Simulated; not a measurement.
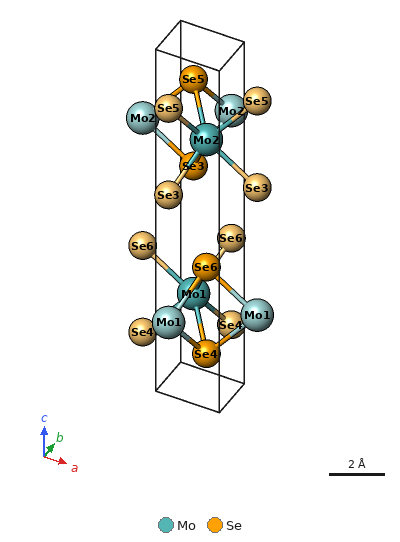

**Figure 1.** The input geometry (ball-and-stick view of the cell of the calculation, seen at an oblique angle; neighbours outside the cell are drawn fainter; atoms are numbered from 1 in the order of the input). An atom can appear more than once, as a periodic image.

# MoSe2: geometry relaxation (part 1 of 2)

System: MoSe2 (P6₃/mmc, 6 atoms in the cell).
Method: DFT r2SCAN, scalar-relativistic, plane waves, PAW, spin-polarised.

The structure derives from an entry of the Crystallography Open Database. It belongs to a series of runs on one base structure; here: volume 22.086 Å³/atom. Figures and captions count atoms from 1; the log counts them from 0 in places.

## The program's output
```
Engine: dft, aarch64-unknown-linux-gnu
Pseudopotentials: kind: paw
Pseudopotential: Mo, paw, valence charge 14, recommended cutoff 500 eV (meta_gga), Mo.paw
Pseudopotential: Se, paw, valence charge 16, recommended cutoff 500 eV (meta_gga), Se.paw
Functional definition: r2SCAN
  parameter k0 = 0.174
  parameter k1 = 0.065
  parameter a1 = 4.9479
  exchange = r2scan_x(k0 = k0, k1 = k1, a1 = a1)
  correlation = r2scan_c
Crystal: 6 atoms, lattice volume = 132.513 Å³
Basis set: ecut = 500 eV, 3385 PW (Γ), exchange–correlation on 100×100×400 points (64 copies of the dense FFT grid, shifted against one another)
Bands: 56, of which v1, the nominal top of the filled ones, is band 46 counted from 1 (45 counted from 0)
Symmetry: 24 space group operations
Space group: P63/mmc (ITA 194), of the structure as read, at distance tolerance 5.1e-5 Å
Magnetic group: BNS 194.263 (UNI 1493), of the structure as read, at distance tolerance 5.1e-5 Å
k-points: 20 of 128
Non-local potential: Mo, projectors of the file, l = 0: 3, l = 1: 2, l = 2: 2, l = 3: 1
Non-local potential: Se, projectors of the file, l = 0: 2, l = 1: 2, l = 2: 3, l = 3: 1
PAW form: soft (Blöchl's): semilocal exchange-correlation on the pseudo side does not see the compensation charge
PAW frozen core: Mo, regenerated for the run's functional (the file was generated under x = pbe(κ = 0.804, μ = 0.2195149727645171), c = pbe(β = 0.06672455060314922))
PAW frozen core: Se, regenerated for the run's functional (the file was generated under x = pbe(κ = 0.804, μ = 0.2195149727645171), c = pbe(β = 0.06672455060314922))
PAW one-centre angular grid: Mo, 590 points (default); XC on 160 Gauss nodes
PAW one-centre angular grid: Se, 590 points (default); XC on 160 Gauss nodes
Initial density: superposition of atomic densities (chi_scale 0.1, normalization cell)
Starting moments: Σ|m| = 0.1 μB on 2 of 6 sites
Initial wavefunctions: pseudopotential atomic-orbital guess
Functional: x = r2scan, c = r2scan; τ floored in thin density (d = 2e-4 eV/Å³)
SCF iter   1: F=—  HF=-31853.269748 eV  |F-HF|=—  |Δ(HF+E_count)|=         —  Δρ=3.05e-2 (↑3.05e-2 ↓2.98e-2)  dr2=7.06e0  dr2_τ=8.56e-2  dr2_m=5.04e-4  M=0.000 μB ∫|m|=0.065 μB  β_m=0.30  ethr=3.10e-3  ⟨swp⟩=6.4  Hψ=7754  notcnv=0
Mixer restart at iter 1: flushing history
preconditioner: auto → Resta (q_TF=auto, 2.567 Å⁻¹)  ε∞=5.7  [insulator: Δε(μ)=1.014 eV  Ē_g=8.950 eV  σ=0.050 eV  W_gap=1.00  n_scr=52 (ndim 8)  ℏωp=19.4 eV  f_vac=0.041  D(μ)=0.00/eV (n_scr^D=0)  ε∞_Penn≈5.7]
spin=Collinear: Resta preconditioning applied to the charge; magnetization (m = ρ↑ − ρ↓) channel mixes plain (no charge-response kernel on spin).
SCF iter   2: F=—  HF=-31852.502100 eV  |F-HF|=—  |Δ(HF+E_count)|=   7.68e-1  Δρ=1.91e-2 (↑1.91e-2 ↓1.86e-2)  dr2=2.46e0  dr2_τ=1.79e-2  dr2_m=2.69e-4  M=0.000 μB ∫|m|=0.060 μB  β_m=0.30  ethr=3.10e-3  ⟨swp⟩=2.2  Hψ=3414  notcnv=0  defer=80  κ⁻¹=1.0e0(r=1)
SCF iter   3: F=—  HF=-31851.987566 eV  |F-HF|=—  |Δ(HF+E_count)|=   5.15e-1  Δρ=7.23e-3 (↑7.23e-3 ↓7.19e-3)  dr2=3.29e-1  dr2_τ=3.43e-3  dr2_m=6.84e-5  M=0.000 μB ∫|m|=0.047 μB  β_m=0.30  ethr=2.67e-3  ⟨swp⟩=2.1  Hψ=3500  notcnv=0  defer=80  κ⁻¹=3.9e-2(r=2)
SCF iter   4: F=—  HF=-31852.005264 eV  |F-HF|=—  |Δ(HF+E_count)|=   1.77e-2  Δρ=5.07e-3 (↑5.07e-3 ↓5.05e-3)  dr2=1.79e-1  dr2_τ=1.06e-3  dr2_m=4.05e-5  M=0.000 μB ∫|m|=0.040 μB  β_m=0.30  ethr=3.58e-4  ⟨swp⟩=2.0  Hψ=2909  notcnv=0  defer=80  κ⁻¹=6.0e-3(r=3)
SCF iter   5: F=—  HF=-31852.014763 eV  |F-HF|=—  |Δ(HF+E_count)|=         —  Δρ=1.18e-3 (↑1.18e-3 ↓1.14e-3)  dr2=7.51e-3  dr2_τ=6.94e-5  dr2_m=1.65e-5  M=0.000 μB ∫|m|=0.016 μB  β_m=0.30  ethr=1.94e-4  ⟨swp⟩=2.0  Hψ=3116  notcnv=0  defer=80  κ⁻¹=6.0e-3(r=3)
SCF iter   6: F=—  HF=-31852.016746 eV  |F-HF|=—  |Δ(HF+E_count)|=   1.98e-3  Δρ=8.42e-4 (↑8.42e-4 ↓8.19e-4)  dr2=4.23e-3  dr2_τ=3.02e-5  dr2_m=1.17e-5  M=0.000 μB ∫|m|=0.013 μB  β_m=0.30  ethr=8.17e-6  ⟨swp⟩=2.7  Hψ=4097  notcnv=0  defer=80  κ⁻¹=1.3e-4(r=4)
SCF iter   7: F=—  HF=-31852.020379 eV  |F-HF|=—  |Δ(HF+E_count)|=   3.63e-3  Δρ=2.70e-4 (↑2.70e-4 ↓2.49e-4)  dr2=3.39e-4  dr2_τ=1.09e-5  dr2_m=1.38e-6  M=0.000 μB ∫|m|=0.005 μB  β_m=0.30  ethr=4.59e-6  ⟨swp⟩=2.0  Hψ=4224  notcnv=0  defer=80  κ⁻¹=6.1e-6(r=5)
SCF iter   8: F=—  HF=-31852.020197 eV  |F-HF|=—  |Δ(HF+E_count)|=   1.81e-4  Δρ=2.14e-4 (↑2.14e-4 ↓2.01e-4)  dr2=1.81e-4  dr2_τ=1.66e-6  dr2_m=6.69e-7  M=0.000 μB ∫|m|=0.003 μB  β_m=0.30  ethr=3.69e-7  ⟨swp⟩=2.4  Hψ=3876  notcnv=0  defer=80  κ⁻¹=5.5e-6(r=6)
SCF iter   9: F=—  HF=-31852.020097 eV  |F-HF|=—  |Δ(HF+E_count)|=   1.01e-4  Δρ=1.18e-4 (↑1.18e-4 ↓1.17e-4)  dr2=5.89e-5  dr2_τ=7.84e-7  dr2_m=2.16e-7  M=0.000 μB ∫|m|=0.002 μB  β_m=0.30  ethr=1.96e-7  ⟨swp⟩=2.0  Hψ=3984  notcnv=0  defer=80  κ⁻¹=3.1e-6(r=7)
SCF iter  10: F=—  HF=-31852.020130 eV  |F-HF|=—  |Δ(HF+E_count)|=   3.29e-5  Δρ=4.09e-5 (↑3.91e-5 ↓4.09e-5)  dr2=8.52e-6  dr2_τ=3.40e-7  dr2_m=2.56e-8  M=0.000 μB ∫|m|=0.001 μB  β_m=0.30  ethr=6.40e-8  ⟨swp⟩=3.0  Hψ=4000  notcnv=0  defer=80  κ⁻¹=4.8e-7(r=8)
SCF iter  11: F=—  HF=-31852.020132 eV  |F-HF|=—  |Δ(HF+E_count)|=   2.29e-6  Δρ=2.46e-5 (↑2.41e-5 ↓2.46e-5)  dr2=2.14e-6  dr2_τ=1.09e-7  dr2_m=1.57e-9  M=0.000 μB ∫|m|=0.000 μB  β_m=0.30  ethr=9.26e-9  ⟨swp⟩=2.0  Hψ=4006  notcnv=0  defer=80  κ⁻¹=6.4e-8(r=8)
SCF iter  12: F=—  HF=-31852.020132 eV  |F-HF|=—  |Δ(HF+E_count)|=   6.05e-7  Δρ=6.40e-6 (↑6.39e-6 ↓6.40e-6)  dr2=1.31e-7  dr2_τ=1.76e-9  dr2_m=4.13e-10  M=0.000 μB ∫|m|=0.000 μB  β_m=0.30  ethr=2.33e-9  ⟨swp⟩=3.0  Hψ=3694  notcnv=0  defer=80  κ⁻¹=1.1e-6(r=8)
SCF iter  13: F=—  HF=-31852.020133 eV  |F-HF|=—  |Δ(HF+E_count)|=   1.20e-7  Δρ=4.46e-6 (↑4.46e-6 ↓4.45e-6)  dr2=5.75e-8  dr2_τ=1.07e-9  dr2_m=1.87e-10  M=0.000 μB ∫|m|=0.000 μB  β_m=0.30  ethr=1.09e-10  ⟨swp⟩=8.7  Hψ=8429  notcnv=0  κ⁻¹=1.8e-6(r=8)
SCF iter  14: F=-31852.020133 eV  HF=-31852.020133 eV  |F-HF|=1.55e-9  |Δ(HF+E_count)|=   3.63e-8  Δρ=8.48e-7 (↑8.48e-7 ↓8.44e-7)  dr2=2.05e-9  dr2_τ=1.38e-10  dr2_m=5.86e-12  M=0.000 μB ∫|m|=0.000 μB  ethr=6.25e-11  ⟨swp⟩=3.5  Hψ=6128  notcnv=0
WARN: the starting moments were not kept: the SCF closed with an absolute magnetisation of 1.3e-5 μB, where they sum to 0.1 μB in size (2 sites). That is at most 0.1 of that sum. Measured as dr2_m measures the in/out step, that magnetisation stands 8.5e-12 eV from none, at or under the dr2_threshold of 1.0e-7 eV: it is no larger than a step whose dr2_m would equal this threshold. The system may hold no moment; this SCF shows only that its start led to no more than that. To try another start: raise the starting moments (crystal.atoms[].spin, magnetization.per_species, magnetization.initial_magnetization, or on a non-collinear deck that types none of these the spinor_matrix: blocks that start its atoms; where the total moment is fixed, keep their sum and leave initial_magnetization as it is; typed ones take the place of any that the run laid by itself, positive ones on a crystal's lanthanoids without a Hubbard term where scf.initial_density.shell_occupations: [] is typed) or, if the notice of its spin-set hold's release reads "site moments contracting" or "site moments show no strong build", lengthen the hold (scf.mixing.spin_hold: { on: { confirm: 4 } }). Each may lead to a state that holds a moment. A second SCF, from the converged charge density, with the starting moments and any scf.initial_density.shell_occupations laid on it anew, would have followed, and was not run: the deck does not ask for one (magnetization.retry_lost_moments is false, the default). To let it run, set magnetization.retry_lost_moments: true and run the deck again, where that key's refused combinations let it; where memory then withholds it, that run's warning says so.
SCF 1 converged in 14 iterations: F = -31852.020133 eV  dr2 = 2.05e-9
  greatest PAW one-centre occupation: 1.000 electrons in one spin orbital (limit 2), on the Se atom at site 5 (counted from 0), in its partial waves of l = 2
relax step   1: F+E_penalty+E_count = -31852.02013263 eV  Δ(F+E_penalty+E_count) = +0.000e0 eV  max|allowed force component| = 9.701e-1 eV/Å  Δτ_max = 0.0000 Å  P = -6.436 GPa  Ω = 132.513 Å³  fix = [volume]  reactions: volume -6.436 GPa  (14 SCF iters, dr2 threshold 1.00e-7 eV, accepted)
Basis set: ecut = 500 eV, 3327 PW (Γ), exchange–correlation on 100×100×400 points (64 copies of the dense FFT grid, shifted against one another)
Initial density: handed on by an earlier stage of this run
Starting moments: Σ|m| = 0.1 μB on 2 of 6 sites; this step starts from the density that it was given
Initial wavefunctions: those handed on with the density
iter 1 solved again at ethr=1.70e-4 eV; its pass at ethr=3.10e-3 eV (dr2=1.57e-1 eV) is discarded
SCF iter   1: F=—  HF=-31850.968748 eV  |F-HF|=—  |Δ(HF+E_count)|=         —  Δρ=5.91e-3 (↑5.91e-3 ↓5.91e-3)  dr2=1.79e-1  dr2_τ=1.22e-1  dr2_m=1.38e-6  M=0.000 μB ∫|m|=0.002 μB  β_m=0.30  ethr=1.70e-4  ⟨swp⟩=2.8  Hψ=11886  notcnv=0
preconditioner: auto → Resta (q_TF=auto, 2.567 Å⁻¹)  ε∞=5.4  [insulator: Δε(μ)=0.783 eV  Ē_g=9.256 eV  σ=0.050 eV  W_gap=1.00  n_scr=40 (ndim 8)  ℏωp=19.4 eV  f_vac=0.175  D(μ)=0.00/eV (n_scr^D=0)  ε∞_Penn≈5.4]
spin=Collinear: Resta preconditioning applied to the charge; magnetization (m = ρ↑ − ρ↓) channel mixes plain (no charge-response kernel on spin).
SCF iter   2: F=—  HF=-31851.759186 eV  |F-HF|=—  |Δ(HF+E_count)|=   7.90e-1  Δρ=4.32e-3 (↑4.32e-3 ↓4.31e-3)  dr2=7.72e-2  dr2_τ=5.51e-4  dr2_m=9.26e-7  M=0.000 μB ∫|m|=0.001 μB  β_m=0.30  ethr=1.70e-4  ⟨swp⟩=3.1  Hψ=3936  notcnv=0  κ⁻¹=1.0e0(r=1)
SCF iter   3: F=—  HF=-31851.797349 eV  |F-HF|=—  |Δ(HF+E_count)|=   3.82e-2  Δρ=3.05e-3 (↑3.05e-3 ↓3.04e-3)  dr2=4.78e-2  dr2_τ=2.00e-4  dr2_m=4.94e-7  M=0.000 μB ∫|m|=0.001 μB  β_m=0.30  ethr=8.39e-5  ⟨swp⟩=2.0  Hψ=2672  notcnv=0  defer=8  κ⁻¹=3.5e-2(r=2)
SCF iter   4: F=—  HF=-31851.828395 eV  |F-HF|=—  |Δ(HF+E_count)|=   3.10e-2  Δρ=8.18e-4 (↑8.18e-4 ↓8.17e-4)  dr2=6.86e-3  dr2_τ=7.38e-5  dr2_m=2.04e-8  M=0.000 μB ∫|m|=0.000 μB  β_m=0.30  ethr=5.20e-5  ⟨swp⟩=2.0  Hψ=3498  notcnv=0  defer=16  κ⁻¹=6.4e-3(r=3)
SCF iter   5: F=—  HF=-31851.827231 eV  |F-HF|=—  |Δ(HF+E_count)|=   1.16e-3  Δρ=5.08e-4 (↑5.08e-4 ↓5.08e-4)  dr2=9.10e-4  dr2_τ=1.68e-5  dr2_m=4.68e-9  M=0.000 μB ∫|m|=0.000 μB  β_m=0.30  ethr=7.45e-6  ⟨swp⟩=2.0  Hψ=2675  notcnv=0  defer=18  κ⁻¹=2.3e-3(r=4)
SCF iter   6: F=—  HF=-31851.828770 eV  |F-HF|=—  |Δ(HF+E_count)|=   1.54e-3  Δρ=3.28e-4 (↑3.28e-4 ↓3.28e-4)  dr2=4.28e-4  dr2_τ=5.18e-6  dr2_m=3.29e-9  M=0.000 μB ∫|m|=0.000 μB  β_m=0.30  ethr=9.89e-7  ⟨swp⟩=2.1  Hψ=2714  notcnv=0  defer=18  κ⁻¹=2.8e-4(r=5)
SCF iter   7: F=—  HF=-31851.829761 eV  |F-HF|=—  |Δ(HF+E_count)|=   9.91e-4  Δρ=9.96e-5 (↑9.95e-5 ↓9.96e-5)  dr2=6.45e-5  dr2_τ=5.01e-7  dr2_m=2.83e-10  M=0.000 μB ∫|m|=0.000 μB  β_m=0.30  ethr=4.65e-7  ⟨swp⟩=2.0  Hψ=4012  notcnv=0  defer=18  κ⁻¹=1.6e-5(r=6)
SCF iter   8: F=—  HF=-31851.829805 eV  |F-HF|=—  |Δ(HF+E_count)|=   4.38e-5  Δρ=5.97e-5 (↑5.97e-5 ↓5.97e-5)  dr2=1.72e-5  dr2_τ=2.13e-7  dr2_m=7.53e-11  M=0.000 μB ∫|m|=0.000 μB  β_m=0.30  ethr=7.01e-8  ⟨swp⟩=2.0  Hψ=2800  notcnv=0  defer=18  κ⁻¹=8.5e-6(r=7)
SCF iter   9: F=—  HF=-31851.829810 eV  |F-HF|=—  |Δ(HF+E_count)|=   4.42e-6  Δρ=1.67e-5 (↑1.67e-5 ↓1.67e-5)  dr2=1.70e-6  dr2_τ=1.86e-8  dr2_m=7.89e-12  M=0.000 μB ∫|m|=0.000 μB  β_m=0.30  ethr=1.87e-8  ⟨swp⟩=2.0  Hψ=4000  notcnv=0  defer=22  κ⁻¹=3.1e-6(r=8)
SCF iter  10: F=—  HF=-31851.829810 eV  |F-HF|=—  |Δ(HF+E_count)|=   6.18e-7  Δρ=1.28e-5 (↑1.28e-5 ↓1.28e-5)  dr2=7.53e-7  dr2_τ=1.03e-8  dr2_m=4.68e-12  M=0.000 μB ∫|m|=0.000 μB  β_m=0.30  ethr=1.85e-9  ⟨swp⟩=2.0  Hψ=3672  notcnv=0  defer=22  κ⁻¹=1.8e-6(r=8)
SCF iter  11: F=—  HF=-31851.829811 eV  |F-HF|=—  |Δ(HF+E_count)|=   8.37e-7  Δρ=5.88e-6 (↑5.88e-6 ↓5.88e-6)  dr2=3.11e-7  dr2_τ=1.63e-9  dr2_m=1.37e-13  M=0.000 μB ∫|m|=0.000 μB  β_m=0.30  ethr=8.18e-10  ⟨swp⟩=2.0  Hψ=4080  notcnv=0  defer=22  κ⁻¹=3.5e-7(r=8)
SCF iter  12: F=-31851.829811 eV  HF=-31851.829811 eV  |F-HF|=2.41e-7  |Δ(HF+E_count)|=   1.81e-7  Δρ=4.23e-6 (↑4.23e-6 ↓4.23e-6)  dr2=2.07e-7  dr2_τ=2.42e-9  dr2_m=6.24e-14  M=0.000 μB ∫|m|=0.000 μB  ethr=3.38e-10  ⟨swp⟩=6.7  Hψ=8968  notcnv=0
the starting moments were not kept: the SCF closed with an absolute magnetisation of 5.8e-7 μB, where they sum to 0.1 μB in size (2 sites). That is at most 0.1 of that sum. Measured as dr2_m measures the in/out step, that magnetisation stands 2.6e-14 eV from none, at or under the dr2_threshold of 6.0e-7 eV: it is no larger than a step whose dr2_m would equal this threshold.
SCF 2 converged in 12 iterations: F = -31851.829811 eV  dr2 = 2.07e-7
[... from here on the iterations of each SCF are left out, up to the last one ...]
relax step   2: F+E_penalty+E_count = -31851.82981054 eV  Δ(F+E_penalty+E_count) = +1.903e-1 eV  max|allowed force component| = 1.935e0 eV/Å  Δτ_max = 0.1978 Å  P = +8.440 GPa  Ω = 132.513 Å³  energy of the carried Pulay correction = +2.188e-16 eV  fix = [volume]  (12 SCF iters, dr2 threshold 6.00e-7 eV, rejected (line search))
Basis set: ecut = 500 eV, 3325 PW (Γ), exchange–correlation on 100×100×400 points (64 copies of the dense FFT grid, shifted against one another)
preconditioner: auto → Resta (q_TF=auto, 2.567 Å⁻¹)  ε∞=5.8  [insulator: Δε(μ)=1.246 eV  Ē_g=8.794 eV  σ=0.050 eV  W_gap=1.00  n_scr=40 (ndim 8)  ℏωp=19.4 eV  f_vac=0.120  D(μ)=0.00/eV (n_scr^D=0)  ε∞_Penn≈5.8]
spin=Collinear: Resta preconditioning applied to the charge; magnetization (m = ρ↑ − ρ↓) channel mixes plain (no charge-response kernel on spin).
the starting moments were not kept: the SCF closed with an absolute magnetisation of 7.1e-8 μB, where they sum to 0.1 μB in size (2 sites). That is at most 0.1 of that sum. Measured as dr2_m measures the in/out step, that magnetisation stands 3.0e-16 eV from none, at or under the dr2_threshold of 3.8e-9 eV: it is no larger than a step whose dr2_m would equal this threshold.
SCF 3 converged in 14 iterations: F = -31852.182809 eV  dr2 = 1.06e-9
relax step   3: F+E_penalty+E_count = -31852.18280877 eV  Δ(F+E_penalty+E_count) = -1.627e-1 eV  max|allowed force component| = 2.711e-1 eV/Å  Δτ_max = 0.0698 Å  P = -2.140 GPa  Ω = 132.513 Å³  fix = [volume]  reactions: volume -2.140 GPa  (14 SCF iters, accepted)
Basis set: ecut = 500 eV, 3315 PW (Γ), exchange–correlation on 100×100×400 points (64 copies of the dense FFT grid, shifted against one another)
eigensolver tolerance schedule calibrated: the retry pair's looser diagonalisation under-reported the residual by θ = 0.31 (0.11/decade); ethr = c·dr2/N_el runs at the constant in force after the calibration composes with the one it found (an armed cap, an earlier calibration), c = 9.0e-2
preconditioner: auto → Resta (q_TF=auto, 2.567 Å⁻¹)  ε∞=5.7  [insulator: Δε(μ)=1.322 eV  Ē_g=8.935 eV  σ=0.050 eV  W_gap=1.00  n_scr=40 (ndim 8)  ℏωp=19.4 eV  f_vac=0.140  D(μ)=0.00/eV (n_scr^D=0)  ε∞_Penn≈5.7]
spin=Collinear: Resta preconditioning applied to the charge; magnetization (m = ρ↑ − ρ↓) channel mixes plain (no charge-response kernel on spin).
the starting moments were not kept: the SCF closed with an absolute magnetisation of 1.5e-6 μB, where they sum to 0.1 μB in size (2 sites). That is at most 0.1 of that sum. Measured as dr2_m measures the in/out step, that magnetisation stands 2.1e-13 eV from none, at or under the dr2_threshold of 6.0e-7 eV: it is no larger than a step whose dr2_m would equal this threshold.
SCF 4 converged in 11 iterations: F = -31852.197033 eV  dr2 = 1.53e-7
relax step   4: F+E_penalty+E_count = -31852.19703310 eV  Δ(F+E_penalty+E_count) = -1.422e-2 eV  max|allowed force component| = 3.238e-2 eV/Å  Δτ_max = 0.0311 Å  P = -0.004 GPa  Ω = 132.513 Å³  energy of the carried Pulay correction = +9.572e-17 eV  fix = [volume]  reactions: volume -0.004 GPa  (11 SCF iters, dr2 threshold 6.00e-7 eV, accepted)
Basis set: ecut = 500 eV, 3315 PW (Γ), exchange–correlation on 100×100×432 points (64 copies of the dense FFT grid, shifted against one another)
Initial wavefunctions: pseudopotential atomic-orbital guess (no wavefunctions were taken with the density)
iter 1 solved again at ethr=5.47e-8 eV; its pass at ethr=3.10e-3 eV (dr2=5.03e-5 eV) is discarded
```

Cost: the r2SCAN fixed-volume relaxation behind this (6 atoms in its input) took 61 s (wall time) on 4 threads of Arm Neoverse V2, with a peak memory of 0.98 GiB. Command: `dft run input.yaml --threads 4 --pin off --max-ram 7168MiB --backend cpu --events-out ev --progress --plain --runs-dir out`. The host was shared, so the time is rough. The program was a development build.
